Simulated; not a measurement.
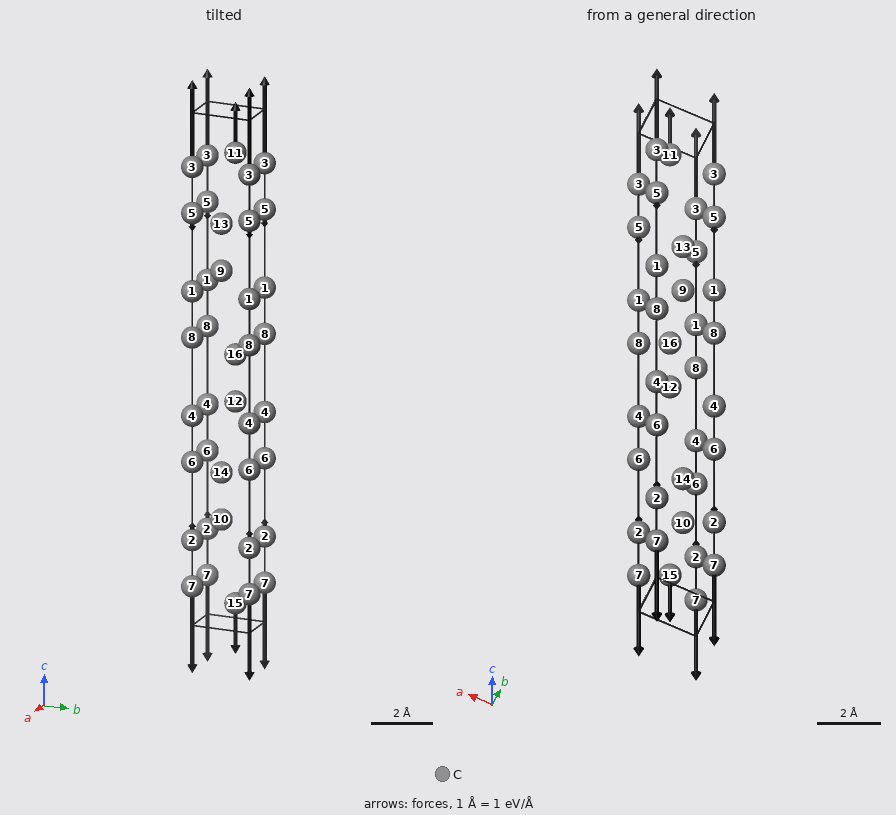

A spheres-only rendering, viewed slightly off an axis and from a general direction. The simulation cell is drawn as a box. The arrows are the computed forces on the atoms.

System: C. The calculation: DFT r2SCAN, scalar-relativistic, plane waves, PAW, with plane-wave cutoff 500 eV, a 10×10×2 k-point grid, Gaussian smearing of 0.05 eV, no spin polarisation.

> Is this an equilibrium geometry?

No. The atoms still feel forces of up to about 2.5 eV/Å, far above a usual threshold of 0.01 to 0.03 eV/Å.

> Which atom carries the strongest force?

C3 and C7, about 2.5 eV/Å.

The model was built from an entry, possibly a prediction, of the Crystallography Open Database. The crystal was then opened or pressed together across a cut. An electronic-structure calculation with the program was run on it.

Time and hardware: the r2SCAN single point behind this (16 atoms in its input) took 12 s of wall time on 2 threads of virtual AMD Turin (Zen 5), with a peak memory of 0.6 GiB. The host was shared, so the time is rough. The program was a development build.
